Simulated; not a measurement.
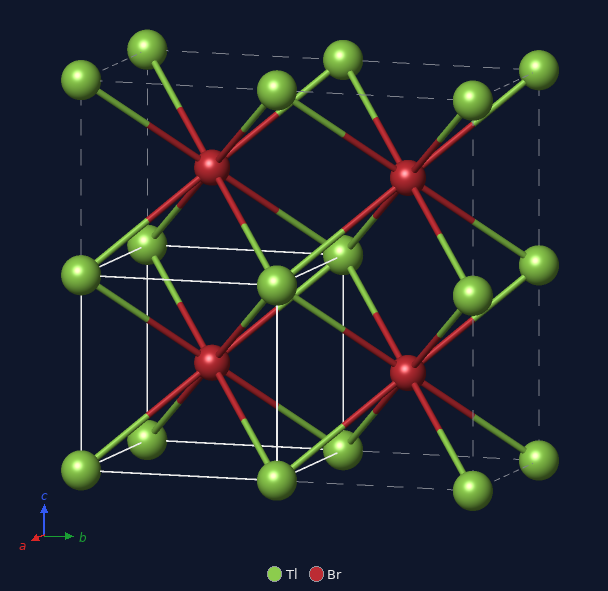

The figure gives a ball-and-stick picture of the atoms, viewed slightly off an axis. Shown are 1×2×2 repeats of the conventional unit cell, one of them outlined in solid lines.

What structure is drawn here?

- The compound is TlBr.
- The space group is P4/mmm (No. 123); the lattice is primitive tetragonal.
- Content of the cell: 1 Tl, 1 Br (Z = 1).
- Neighbours within bonding distance: Tl 8 and Br 8.

The model was built from a structure as deposited in the Crystallography Open Database. The cell was then strained or its atoms displaced on purpose. It was run through an electronic-structure code as a DFT input.

Timing: the PBE+D3(BJ) single point behind this (2 atoms in its input) took 5.1 s of wall time on one thread (processor not recorded). The program was a development build.
